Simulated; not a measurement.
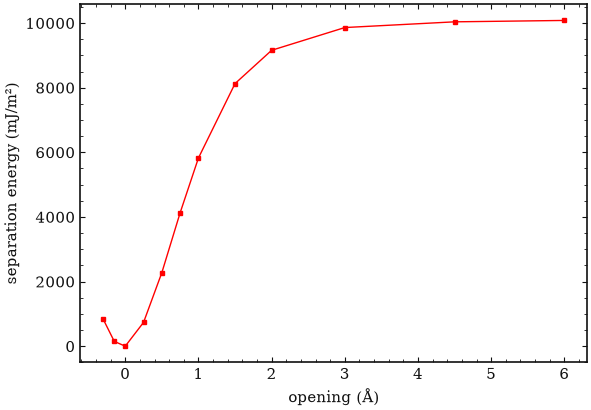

Method: rigid opening of a crystal across a plane by lengthening cell vector c along the normal, one cut a cell, unrelaxed, by plane-wave density functional theory with PAW datasets, free energies less that of the undisturbed cell; scalar-relativistic. Level: LDA, no spin polarisation.

| setting | value |
| --- | --- |
| wave cutoff | 420 eV |
| k mesh | 7×7×3 |
| occupations | Gaussian |
| smearing width | 0.05 eV |
| k shift | (0, 0, 0) (mesh steps) |
| start | as given |
| height of the cut | 0 (fraction of cell vector c) |

The given structure:
```
CELL_PARAMETERS angstrom
-3.14088 0.00000 0.00000
0.00000 -3.14088 0.00000
0.00000 0.00000 8.84768
ATOMIC_POSITIONS crystal
Al 0.50000 0.50000 0.81545
Al 0.50000 0.50000 0.31545
Ga 0.00000 0.00000 0.56545
Ga 0.00000 0.00000 0.06545
N 0.50000 0.00000 0.93458
N 0.50000 0.00000 0.43458
N 0.00000 0.50000 0.69632
N 0.00000 0.50000 0.19632
```

Caption: Separation energy against opening for AlGaN₂, space group P-4m2 (No. 115).

The energy levels off at about 10100 mJ/m², the work of separating the two rigid halves, or 5040 mJ/m² for each new face on average. The energy rises on both sides of the starting structure, which is therefore the lowest of these points. The separation energy is 828.9 mJ/m² at opening −0.30 Å and 10080.8 mJ/m² at 6.00 Å; the lowest computed point is at opening 0.00 Å (0.0 mJ/m²), and no other minimum shows. The greatest sampled traction is 74.4 GPa. The opening at greatest traction is 0.75 Å.

Note: gap closes along the scan on a mesh chosen for the insulator; no spin polarisation, a magnetic state may lie lower; odd k mesh can miss points on the zone edge; reference crystal is not relaxed.

Timing: 12 of the runs behind this (LDA single point; inputs of 8 atoms) took 1.8 to 14 s of wall time each (median 6 s), on 2 threads of Arm Neoverse V2 or Intel Xeon 6975P-C (Granite Rapids). Launch command: `dft run input.yaml --threads 2 --pin off --max-ram 5120MiB --backend cpu --events-out ev --progress --plain --runs-dir out`. The hosts were shared, so the times are rough. The program was a development build.
